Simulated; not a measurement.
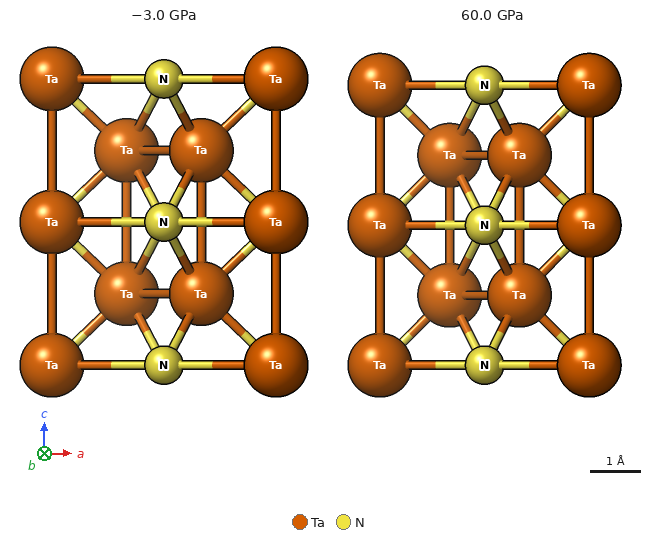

A crystal of TaN (set up in P6/mmm), relaxed (cell and atoms) at several target pressures. The picture shows the first and the last member. The picture is a ball-and-stick view of the cell of the calculation, repeated 1 × 1 × 2 with one cell outlined, seen along the b axis.

Computed with an electronic-structure code: DFT r2SCAN, scalar-relativistic, plane waves, PAW. Settings: plane-wave cutoff 500 eV; k-point mesh 12 × 12 × 12; occupations gaussian; smearing width 0.1 eV; no spin polarisation; cell and atoms relaxed; force threshold 0.008 eV/Å.

| pressure (GPa) | volume (Å³/atom) | a (Å) | c (Å) |
| --- | --- | --- | --- |
| −3.0 | 11.629 | 5.262 | 2.909 |
| 0.0 | 11.509 | 5.239 | 2.905 |
| 3.0 | 11.397 | 5.217 | 2.901 |
| 8.0 | ? | ? | ? |
| 15.0 | 10.993 | 5.138 | 2.885 |
| 30.0 | 10.574 | 5.053 | 2.869 |
| 60.0 | 9.915 | 4.913 | 2.845 |

Q: One row is withheld. What does the calculation give there?

A: Murnaghan's form V = V₀(1 + B′P/B₀)^(−1/B′), with V₀ = 11.509 Å³ from the row at zero pressure, fits the other rows with B₀ = 300 GPa and B′ = 3.77 (largest miss 0.002 Å³). At 8.0 GPa it gives 11.509 × (1 + 3.77 × 8.0/300)^(−1/3.77) = 11.220 Å³ per atom. The calculation gives 11.219 Å³/atom (a = 5.183 Å, c = 2.894 Å). The estimate is 0.001 Å³/atom too high. From the first member to the last: Ta–Ta 3.038 → 2.837 Å, Ta–Ta 3.368 → 3.174 Å, N–Ta 2.631 → 2.457 Å.

The whole series:

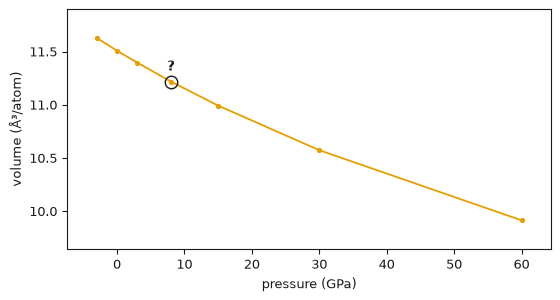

Whether another phase lies lower wasn't checked.

Time and hardware: 7 of the runs behind this (inputs of 6 atoms) needed 2.1 to 2.8 min of wall time each (median 2.5 min), on one thread of Arm Neoverse V2. Of these: r2SCAN cell relaxation, 2.8 min. Launch command: `dft run input.yaml --threads 1 --pin off --max-ram 2560MiB --backend cpu --events-out ev --progress --plain --runs-dir out`. The hosts were shared, and the program was a development build.
